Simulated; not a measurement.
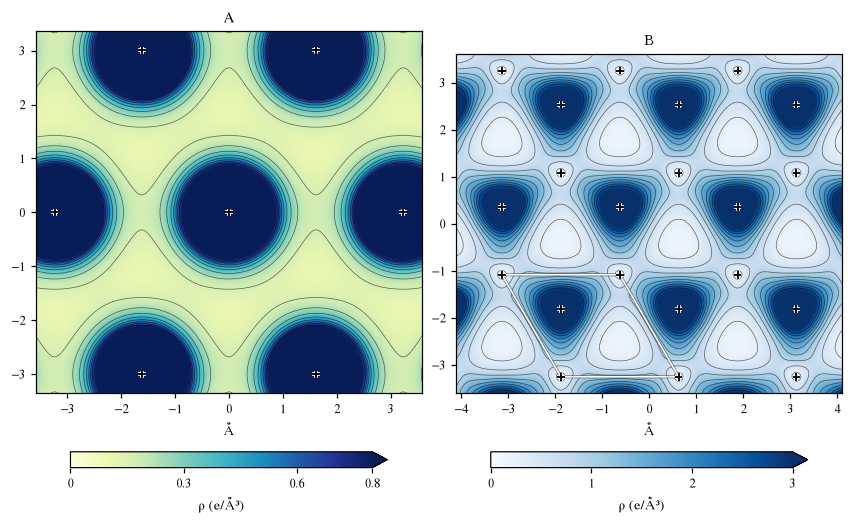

The valence charge density (pseudo) of 2 systems, each on a plane through atoms (crosses mark nuclei in the plane).

Level of theory: DFT PBEsol, scalar-relativistic, plane waves, PAW.

System 1: Sn, the (101) plane of the conventional cell. Space group I4/mmm.

```
CELL_PARAMETERS angstrom
3.23465 0.00000 0.00000
0.00000 3.23465 0.00000
0.00000 0.00000 5.06776
ATOMIC_POSITIONS crystal
Sn 0.00000 0.00000 0.00000
Sn 0.50000 0.50000 0.50000
```

System 2: BN, the (001) plane of the conventional cell. Space group R3m; a cell that goes back to a database of computed crystals (as listed there, or changed since), not necessarily the ambient phase.

```xyz
6
Lattice="2.5042 0.0000 0.0000 -1.2521 2.1687 0.0000 0.0000 0.0000 10.4446" Properties=species:S:1:pos:R:3 pbc="T T T"
B     1.2521    0.7229    3.4776
B     0.0000    1.4458    6.9591
B     0.0000    0.0000   10.4406
N     0.0000    0.0000    3.4761
N     1.2521    0.7229    6.9576
N     0.0000    1.4458   10.4392
```

Which map belongs to which system?

Panel A is system 1, Sn: the plane holds Sn. Sn–Sn (3.23 Å): the density is about 0.17 e/Å³ at the midpoint. Panel B is system 2, BN: the plane holds B and N. B–N (1.45 Å): ρ at the midpoint is about 1.8 e/Å³.

Of two timed runs behind this (PBEsol cell relaxation), the shorter took 20 s of wall time and the longer 37 s, on one thread of Arm Neoverse V2 or Intel Xeon Platinum 8259CL (Skylake/Cascade Lake). Launch command of the longer: `dft run input.yaml --threads 1 --pin off --max-ram 2560MiB --backend cpu --events-out ev --progress --plain --runs-dir out`. The hosts were shared, so the times are rough. The program was a development build.
